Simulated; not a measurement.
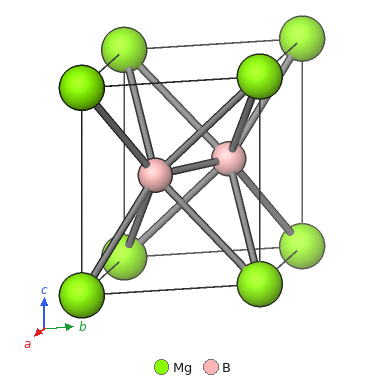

System: MgB₂, space group P6/mmm (No. 191). The picture shows the conventional cell.

The given structure:
```
CELL_PARAMETERS angstrom
3.08500 0.00000 0.00000
-1.54250 2.67169 0.00000
0.00000 0.00000 3.52300
ATOMIC_POSITIONS crystal
Mg 0.00000 0.00000 0.00000
B 0.33333 0.66667 0.50000
B 0.66667 0.33333 0.50000
```

One of the inputs:
```
crystal:
  lattice:
    - [3.0850007055, 0.0, 0.0]
    - [-1.5425003528, 2.6716889817, 0.0]
    - [0.0, 0.0, 3.523]
  atoms:
    - { symbol: Mg, position: [0.0, 0.0, 0.0] }
    - { symbol: B, position: [0.3333333333, 0.6666666667, 0.5] }
    - { symbol: B, position: [0.6666666667, 0.3333333333, 0.5] }
kpoints:
  mp_grid: { grid: [12, 12, 9] }
  band_path:
    path:
      - [0.0, 0.0, 0.0]
      - [0.5, 0.0, 0.0]
      - [0.3333333333, 0.3333333333, 0.0]
      - [0.0, 0.0, 0.0]
      - [0.0, 0.0, 0.5]
      - [0.5, 0.0, 0.5]
      - [0.3333333333, 0.3333333333, 0.5]
      - [0.0, 0.0, 0.5]
      - [0.5, 0.0, 0.5]
    npoints: 14
scf:
  occupations: { method: fermi_dirac, width: 0.05 }
hamiltonian:
  xc: lda
  pseudopotentials: { kind: paw }
output:
  forces: true
  stress: true
  eigenvalues: true
  efg: { contact_densities: true }
  populations: true
  bader: true
  dos: { projected: true, de: 0.2, e_range: [-14, 8] }
  write_density: true
  write_potential: true
  elf: true
  volumetric_format: npy
```

Launched with:
```bash
dft run input.yaml --threads 1 --pin off --max-ram 6144MiB --backend cpu --events-out ev --progress --plain --runs-dir out
```

Method: periodic Kohn-Sham DFT of a crystal at fixed atoms, scaled to the stated factor times the given cell; pressure positive in compression. Level: LDA.

```tsv
setting	value
method	frozen-core PAW
relativity	scalar
k mesh	12×12×9
occupations	Fermi–Dirac
smearing width	0.05 eV
wave cutoff	420 eV
PAW set	soft_2
```

V(given) is 9.68 Å³/atom.

What does the calculation give for the pressure and largest field gradient Vzz against V/V(given)? The V/V(given) takes the values 0.94, 0.96, 0.98, 0.99, 1.00, 1.01, 1.02, 1.04, 1.06.

The pressure falls from 1.9 GPa at V/V(given) 0.94 to −14.7 GPa at 1.06, and changes sign near 0.95. The largest field gradient Vzz falls from 1.801 1e21 V/m² at V/V(given) 0.94 to 1.740 1e21 V/m² at 1.06. The volume at zero pressure from a fit of the pressures is 9.2 Å³/atom. The bulk modulus from that fit is 164 GPa.

```csv
V/V(given),pressure (GPa),largest field gradient Vzz (1e21 V/m²)
0.94,1.9,1.801
0.96,-1.6,1.791
0.98,-4.7,1.781
0.99,-6.2,1.776
1.00,-7.6,1.771
1.01,-8.9,1.765
1.02,-10.2,1.760
1.04,-12.6,1.750
1.06,-14.7,1.740
```

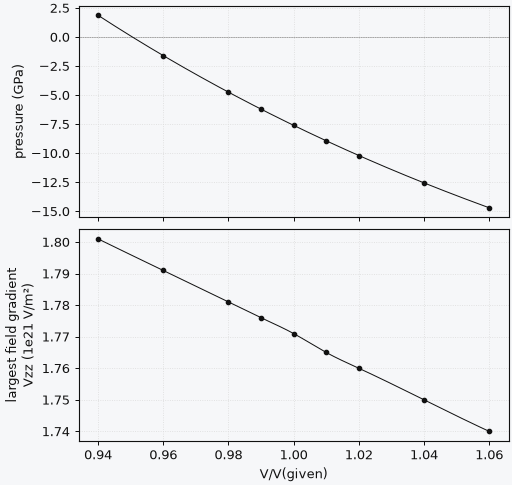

Note: PAW files made with PBE; no gap: field gradients move with the k mesh; the atomic fractions, and in a volume scan the shape, are frozen while scaling, which makes layered, chain and framework solids too stiff.

Timing: 9 timed runs behind this (inputs of 3 atoms) took 1.8 to 16 s of wall time each (median 1.9 s), on one thread of Intel Xeon Platinum 8488C (Sapphire Rapids). The hosts were shared, and the program was a development build.
